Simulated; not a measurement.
**LuHO2: densities and their changes**

Space group P2_1; the calculation finds a residual pressure of about 9 GPa at this fixed cell. The cell comes from a database of computed structures, not from a measurement.

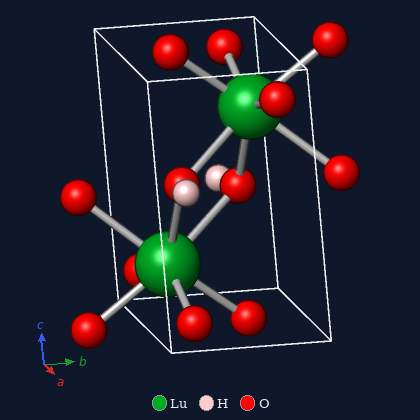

The conventional cell.

```xyz
8
Lattice="4.2008 0.0000 0.0000 0.0000 3.5064 0.0000 -1.9090 0.0000 5.4441" Properties=species:S:1:pos:R:3 pbc="T T T"
Lu    1.0383    0.7976    1.0241
Lu    1.2536    2.5508    4.4200
H     3.0280    0.6492    3.1465
H    -0.7361    2.4024    2.2976
O     3.1219    0.8045    0.2901
O    -0.8300    2.5577    5.1540
O     2.0816    0.8162    3.0528
O     0.2103    2.5694    2.3913
```

All numbers below come from DFT PBE, scalar-relativistic, plane waves, PAW.

Core electrons are frozen (PAW), so the maps are meaningful between the atoms, not at the nuclei.

Part 1: Bonding charge

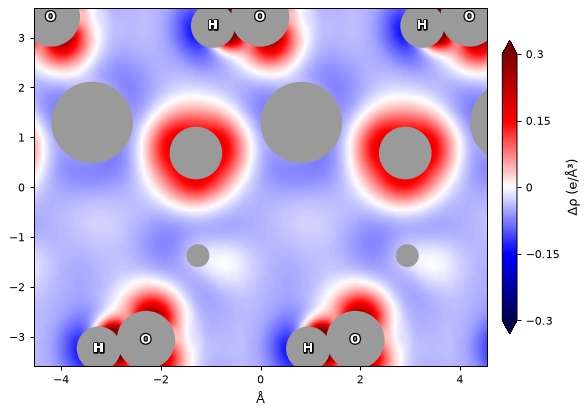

Density of the crystal less the sum of free-atom densities: a map on the (011̄) plane of the conventional cell, with grey discs over the atomic cores. Cores are masked to 1.0 Å (Lu), 0.4 Å (H) and 0.6 Å (O).

Q: Read the map: where is density gained and where lost?

A: H–O (0.97 Å): Δρ is +0.37 e/Å³ at the midpoint (inside or at the edge of a masked core, so read it with care).
Lu–O (2.19 Å): Δρ is +0.04 e/Å³ at the midpoint (close to a masked core, so read it with care) (this contact isn't in the plane drawn).
H–Lu (2.71 Å): Δρ is −0.017 e/Å³ at the midpoint, so little or no bond charge builds up halfway (this contact isn't in the plane drawn).
Lu–Lu (3.40 Å): Δρ is −0.02 e/Å³ at the midpoint (this contact isn't in the plane drawn).
Over the whole cell, outside the masked cores, the largest gain lies at the edge of the masked core of O, and the largest loss lies at the edge of the masked core of H.
In all about 0.26 e an atom is rearranged against the free atoms.
Bader charges: Lu +2.13, H +0.55 and O −1.38 to −1.30 e.

Part 2: States by energy

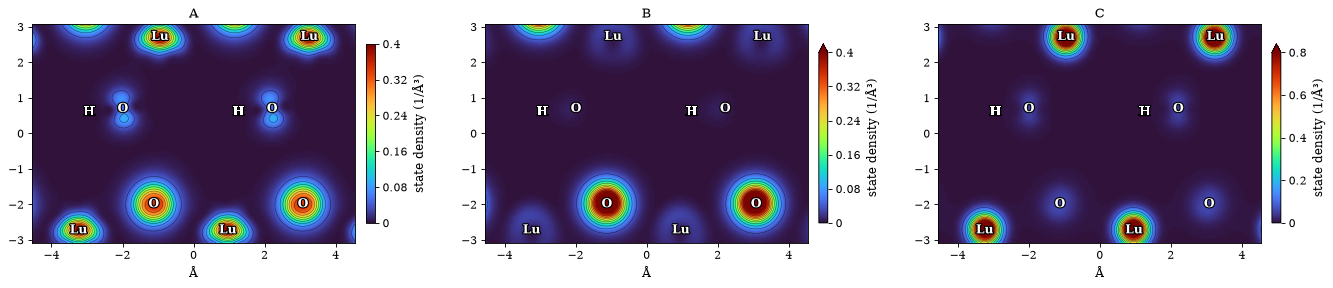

LuHO2: densities of the states in three energy windows, on the (010) plane of the conventional cell.

Q: The windows, about the valence-band maximum, are −16.4 to −15.5 eV, −2.9 to −1.5 eV and −0.6 to 0.0 eV. Which panel shows which?

A: Panel A: −0.6 to 0.0 eV, the top of the valence band, mainly O 2p (75 %) and Lu 4f (20 %) (semilocal functionals place f levels too near the Fermi level).
Panel B: −16.4 to −15.5 eV, a separate group of bands (semicore or deep states), mainly O 2s (75 %) and Lu 5d (10 %).
Panel C: −2.9 to −1.5 eV, the middle third of the upper valence band, mainly Lu 4f (75 %) and O 2p (20 %).
The characters are Löwdin shares on a minimal set of atomic orbitals.

Part 3: Moving an atom

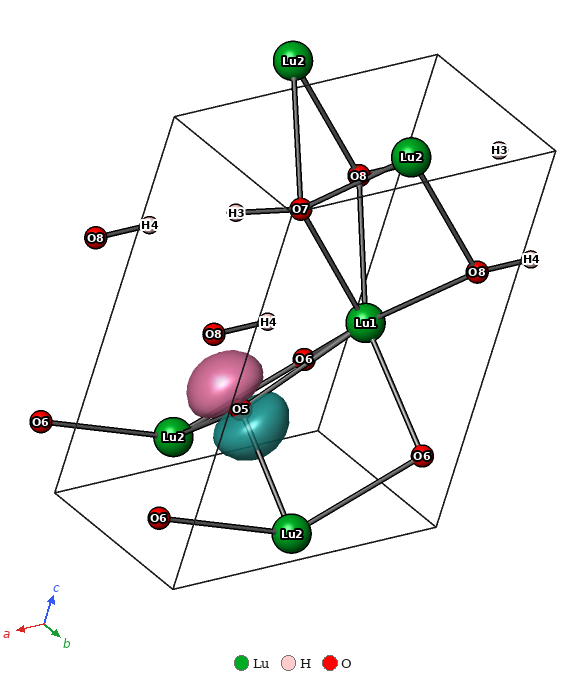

LuHO2: one atom of the 8-atom cell (and its periodic copies) was moved a little. Density after less density before, teal at +0.5 and pink at −0.5 e/Å³, seen at an oblique angle; cell a = 4.20 Å, b = 3.51 Å, c = 5.77 Å, α = 90.00°, β = 109.32°, γ = 90.00°. The lobes lie largely inside the PAW sphere, where the density is a smoothed one.

Q: Find the displaced atom and its direction.

A: O5 moved towards the teal lobe, down and to the right in the picture. In the run the shift was 0.15 Å roughly along [−2 1 −2] in the axes of the cell drawn.

Q: What restoring force does the calculation give for this move?

A: The force on it changes by 1.73 eV/Å along the move, against it: a stiffness of about 12 eV/Å² for this sublattice shift.

Part 4: Another level of theory

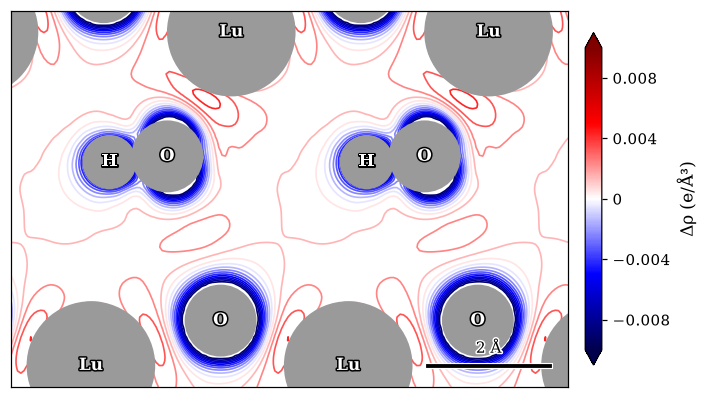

LuHO2: difference of two self-consistent densities at the same geometry, ρ(PBEsol) − ρ(PBE), on the (010) plane of the conventional cell. Grey discs cover the cores, where the PAW densities can't be compared. Cores are masked to 1.0 Å (Lu), 0.4 Å (H) and 0.6 Å (O).

Both runs: unnamed code, scalar-relativistic, plane waves and PAW, same cutoff, k-points and PAW files (made with PBE).

Q: How does the change of level move the electrons?

A: Against PBE, and outside the masked cores, the largest gain, 0.004 e/Å³, lies 1.1 Å from an oxygen nucleus and 1.1 Å from a lutetium one, and the largest loss lies at the edge of the masked core of O.
Bader charges are Lu +2.13, H +0.55 and O −1.38 to −1.30 e with PBE and Lu +2.12, H +0.56 and O −1.37 to −1.31 e with PBEsol.
At this volume the pressure is 9 GPa with PBE and 3 GPa with PBEsol.
The gap on the mesh is 4.01 eV with PBE and 3.86 eV with PBEsol.

Part 5: Putting it together

Charge passes from Lu (Pauling electronegativity 1.27, the largest loss an atom) to O (3.44, the largest gain), the direction that the scale predicts; the Bader charges fall short of whole formal charges, as they usually do.

Run times: 4.4 min (base cell), 100 s (state densities), 5.7 min (moved atom) and 4.6 min (PBEsol), on 2 threads of Intel(R) Xeon(R) Processor @ 2.50GHz (Skylake/Cascade Lake), with other jobs on the host.
